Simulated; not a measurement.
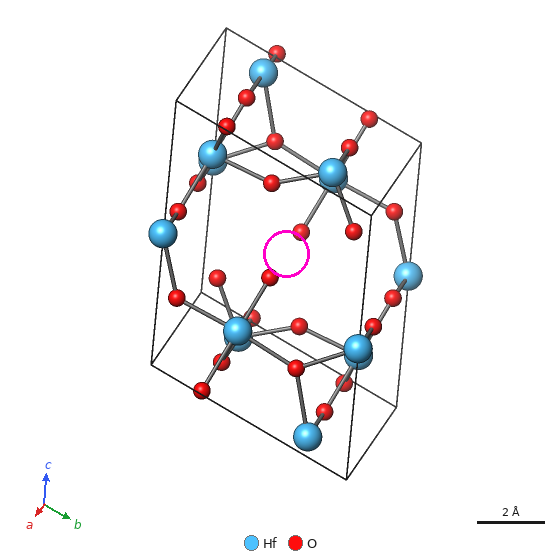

Drawn in the ball-and-stick manner and seen slightly off an axis. The supercell is outlined; an atom on or near a face, edge or corner is repeated at each equivalent position. The host is HfO₂, in a cell of 24 sites, and the cell carries a charge of -3. A ring marks the defect's site.

Question: What kind of defect was put in?

Answer: A hafnium vacancy. Around the empty site lie six O at about 2.1 to 2.3 Å.

The numbers come from an electronic-structure code, DFT PBEsol, scalar-relativistic, plane waves, PAW, using 420 eV cutoff, Brillouin-zone sampling on a 2×2×2 mesh, Gaussian smearing of 0.01 eV, collinear spins.

Question: Does the defective cell carry a moment?

Answer: No net moment in this solution; with an odd number of electrons that comes from partly filled bands.

The atoms were relaxed in the host's cell with DFT PBEsol, scalar-relativistic, plane waves, PAW.

Time and hardware: the PBEsol relaxation behind this (23 atoms in its input) took 99 s (wall time) on 4 threads of Arm Neoverse N1, with a peak memory of 1.6 GiB. The machine was shared, so the time is rough. The program was a development build.
